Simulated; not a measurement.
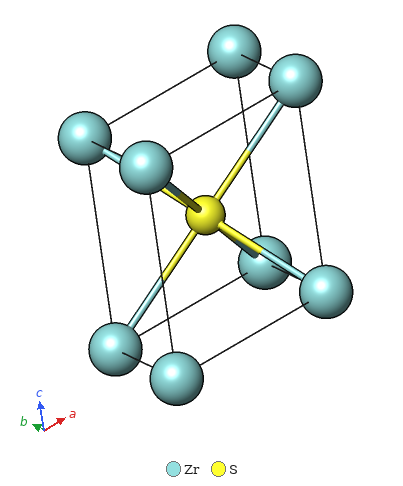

An orthographic ball-and-stick view of the structure, slightly off an axis. The box is the simulation cell; atoms on or close to its faces, edges and corners are drawn wherever they repeat.

```yaml
crystal:
  lattice:
    - [0.00000, 2.61246, 2.61246]
    - [2.61246, 0.00000, 2.61246]
    - [2.61246, 2.61246, 0.00000]
  atoms:
    - { symbol: Zr, position: [0.00000, 0.00000, 0.00000] }
    - { symbol: S, position: [0.50000, 0.50000, 0.50000] }
```

Setup: DFT r2SCAN, scalar-relativistic, plane waves, PAW; wavefunction cutoff 500 eV, k-grid 14×14×14, Gaussian smearing of 0.1 eV, no spin polarisation.

How charged are the atoms, by the Bader scheme?

Zr +1.68 e; S -1.68 e.

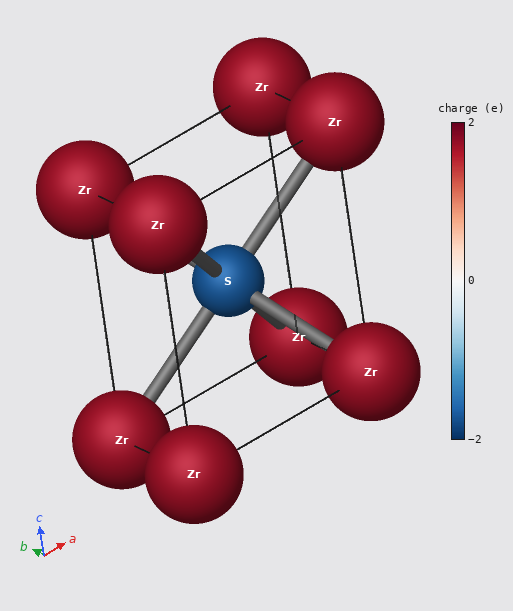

The atoms coloured by those charges.

Its origin is a structure as deposited in the Crystallography Open Database. Earlier steps of the study may have refined or changed the cell and positions. It was the input of a calculation with the program.

Cost: a run of the r2SCAN single point behind this (2 atoms in its input) needed 25 s on one thread of Arm Neoverse V2, with a peak memory of 0.42 GiB. The command was `dft run input.yaml --threads 1 --pin off --max-ram 2560MiB --backend cpu --events-out ev --progress --plain --runs-dir out`. The host was shared, and the program was a development build.
